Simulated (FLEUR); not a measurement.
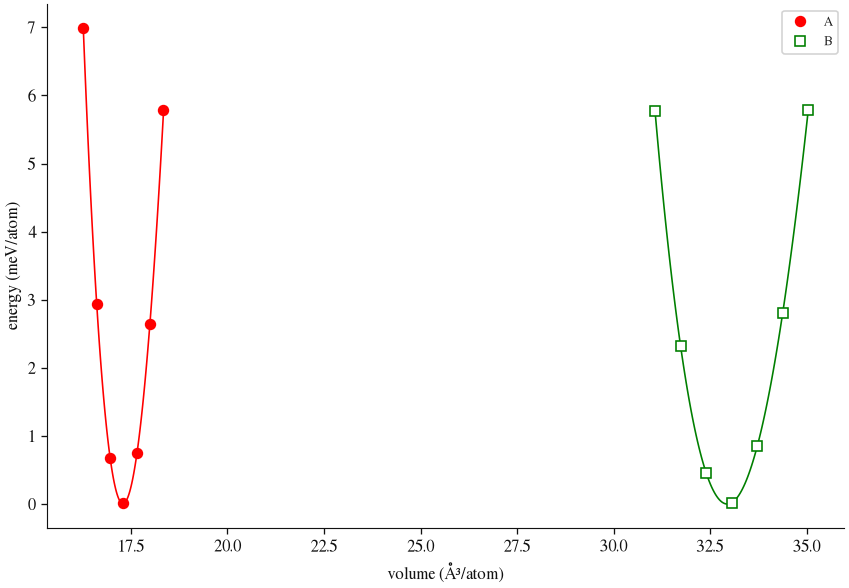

The figure compares two calculations of the energy against volume, each curve from its own zero. The first is for KF, space group Pm-3m (No. 221).

The cell holds 2 atoms.

Computed with FLEUR MaX-R8.1 (patched build s14): all-electron LAPW DFT, no spin polarisation; energies at scaled volumes of the given cell, shape and fractions fixed, counted from the fit's minimum, third-order Birch-Murnaghan fit. Level: PBE.

```
         setting                         value
          k mesh                         8×8×8
     occupations                   Fermi–Dirac
  smearing width                       0.05 eV
      potentials                  all electron
program settings  basis FLAPW, kmax 3.8 1/bohr
```

In the second, F is replaced by Br on all its sites, which gives KBr in the same structure. The second calculation uses k mesh 7×7×7.

**Which of A and B is the second calculation, and what did the change do?**

B. The equilibrium volume rises from 17.30 to 32.94 Å³/atom (+90 %) and the bulk modulus falls from 32.5 to 15.6 GPa (−52 %).

V0 and the bulk modulus come from third-order Birch–Murnaghan fits.
